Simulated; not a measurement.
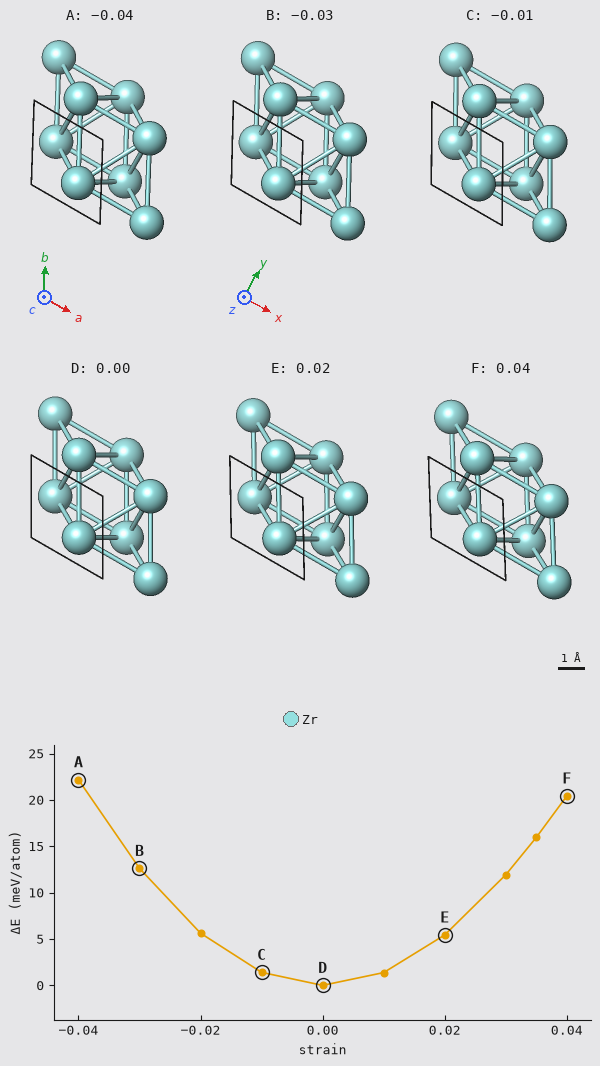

Solid Zr (P6_3/mmc): the cell is strained along x and oppositely along y, with the atoms kept at their fractional coordinates. x, y and z are the Cartesian axes of the input. The lettered frames are marked on the plot. The picture is a ball-and-stick view of the cell of the calculation, repeated 2 × 2 × 1 with one cell outlined, seen along the c axis.

The calculation used DFT PBE, scalar-relativistic, plane waves, PAW. Set-up: plane-wave cutoff 420 eV; k-point mesh 18 × 18 × 10; occupations gaussian; smearing width 0.15 eV; no spin polarisation. Energies (free energies at the smearing named) are counted from the cell as listed in its source, which wasn't relaxed.

Describe the profile.

Answer. The lowest computed point lies at the strain 0.00 (0.0 meV/atom). The end points stand at 22.2 meV/atom (−0.04) and 20.4 meV/atom (0.04). The curvature at zero strain, (1/V) d²E/dε², is about 190 GPa; it is C₁₁ + C₂₂ − 2C₁₂ with clamped ions. The distortion takes the space group from P6_3/mmc to Cmcm. At the strain −0.04 the cell of the drawing goes a 3.232 → 3.103 Å, b 3.232 → 3.299 Å, γ 120.0° → 118.1°.

Run times: 10 of the runs behind this (PBE single point; inputs of 2 atoms) took 7.1 to 24 s of wall time each (median 19 s), on one thread of Arm Neoverse V1. Launch command: `dft run input.yaml --threads 1 --pin off --max-ram 2560MiB --backend cpu --events-out ev --progress --plain --runs-dir out`. The hosts were shared with other jobs. The program was a development build.
